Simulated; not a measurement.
Here is a crystal structure:

```cif
data_structure
_symmetry_space_group_name_H-M 'P 1'
_symmetry_Int_Tables_number 1
_cell_length_a 5.2570
_cell_length_b 5.3304
_cell_length_c 5.4374
_cell_angle_alpha 90.000
_cell_angle_beta 99.406
_cell_angle_gamma 90.000
_cell_volume 150.32
loop_
_atom_site_label
_atom_site_type_symbol
_atom_site_fract_x
_atom_site_fract_y
_atom_site_fract_z
_atom_site_occupancy
Zr1 Zr 0.72655 0.95380 0.78831 1
Zr2 Zr 0.72655 0.54620 0.28831 1
Zr3 Zr 0.27345 0.45380 0.71169 1
Zr4 Zr 0.27345 0.04620 0.21169 1
O1 O 0.06301 0.17729 0.85589 1
O2 O 0.06301 0.32271 0.35589 1
O3 O 0.54267 0.25747 0.03223 1
O4 O 0.45733 0.75747 0.46777 1
O5 O 0.54267 0.24253 0.53223 1
O6 O 0.45733 0.74253 0.96777 1
O7 O 0.93699 0.67729 0.64411 1
O8 O 0.93699 0.82271 0.14411 1
```

**What does this file describe?**

The compound is ZrO$_{2}$. Space group: P2_1/c (No. 14). Lattice: primitive monoclinic. With Z = 4, the cell contains 4 Zr, 8 O. The coordination shell of Zr holds seven O at 2.07 to 2.39 Å. O takes two kinds of site: 4e with three Zr at 2.07 to 2.18 Å; 4e with four Zr in a distorted tetrahedral arrangement at 2.16 to 2.39 Å. Not all metal-metal contacts are counted. The bonds build a three-dimensional framework.

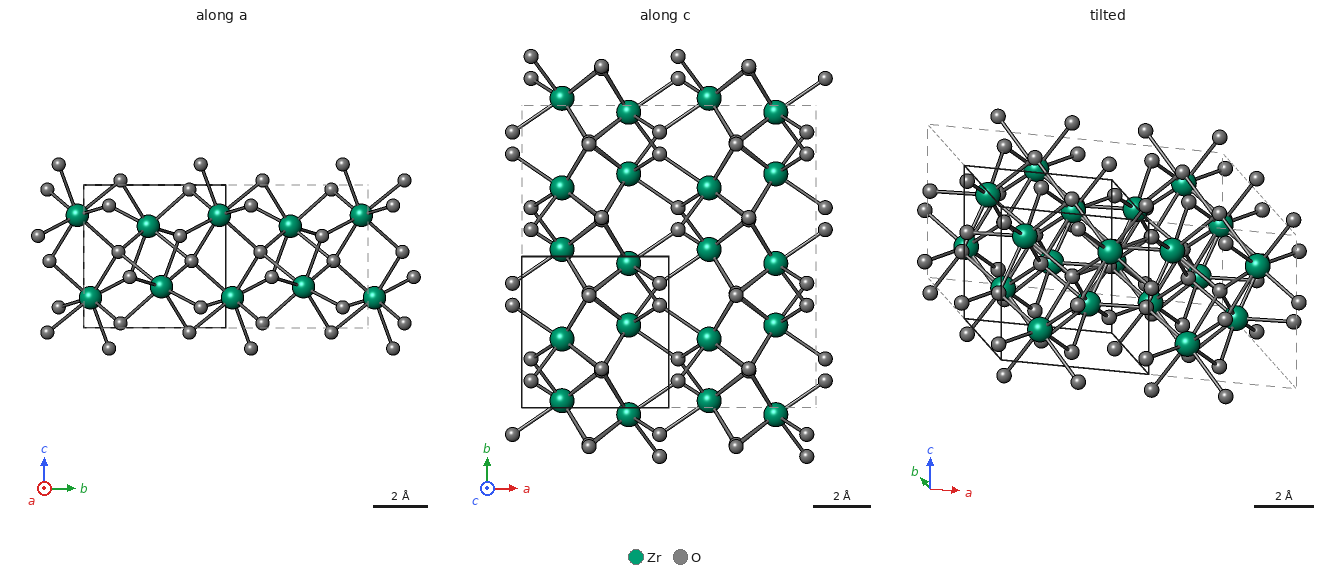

Crystal structure, ball-and-stick style, seen along the a axis, along the c axis and slightly off an axis. The solid frame is a single conventional unit cell within a 2×2×1 block. Some neighbours outside the box are added. Colours: zirconium teal, oxygen grey.

The cell started as a structure listed in the Materials Project. The cell was then strained or its atoms displaced on purpose. It was run through an electronic-structure code as a DFT input.

At this level of theory the cell isn't at rest (stretched, at -7 GPa), so its distances can differ from those at equilibrium, the more so the softer the solid.

Cost: the PBE single point behind this (12 atoms in its input) took 3.4 s of wall time on one NVIDIA H100 GPU, with 2 threads of AMD EPYC 7R13 (Zen 3). The host was shared with other jobs. The program was a development build.
